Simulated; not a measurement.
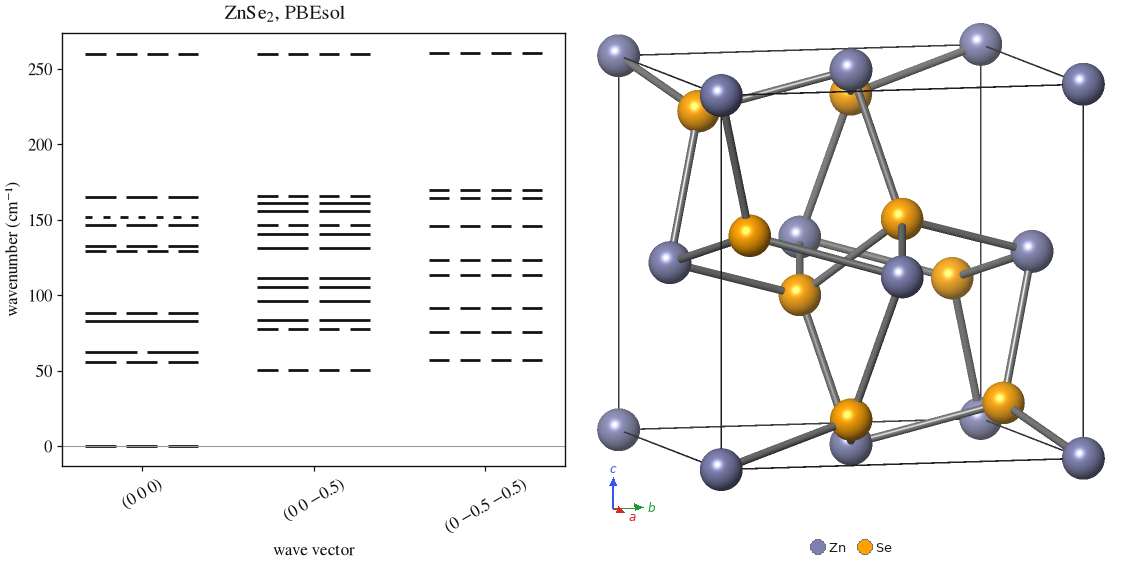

Caption: Phonon frequencies at several wave vectors (in fractions of the reciprocal vectors of the given cell) for ZnSe₂, space group Pa-3 (No. 205). Imaginary frequencies are drawn as negative. The cell is drawn beside the plot.

No frequency is imaginary, so the structure is stable to these displacements at the wave vectors computed. The highest mode among the wave vectors computed lies at 262.3 cm⁻¹, at (0 0 0) (at the zone centre itself the field of polar modes is left out).

Computed with an electronic-structure code: harmonic phonon frequencies at the irreducible points of a q mesh with atoms at rest in the given cell, q in fractions of the reciprocal cell vectors, no long-range term at q = 0, imaginary frequencies are negative, the first points where there are many; plane waves with PAW datasets. Level: PBEsol, no spin polarisation.

```tsv
setting	value
wave cutoff	420 eV
k mesh	4×4×4
occupations	fixed
pressure	0 GPa
phonon method	linear response
q mesh	2×2×2
```

Starting cell:
```xyz
12
Lattice="6.2388 0.0000 0.0000 0.0000 6.2388 0.0000 0.0000 0.0000 6.2388" Properties=species:S:1:pos:R:3 pbc="T T T"
Zn    3.1194    3.1194    0.0000
Zn    3.1194    0.0000    3.1194
Zn    0.0000    3.1194    3.1194
Zn    0.0000    0.0000    0.0000
Se    0.6861    5.5528    2.4334
Se    5.5528    2.4334    0.6861
Se    2.4334    0.6861    5.5528
Se    3.8055    3.8055    3.8055
Se    5.5528    0.6861    3.8055
Se    0.6861    3.8055    5.5528
Se    3.8055    5.5528    0.6861
Se    2.4334    2.4334    2.4334
```

Note: response not fully shown to be converged on the k mesh; phonon interpolation lacks quadrupole term.

The PBEsol phonon run behind this took 8 min (wall time) on 4 threads of Intel Xeon 6975P-C (Granite Rapids), with a peak memory of 6.2 GiB. The command was `dft run input.yaml --threads 4 --pin off --max-ram 12288MiB --backend cpu --events-out ev --progress --plain --runs-dir out`. The host was shared, so the time is rough. The program was a development build.
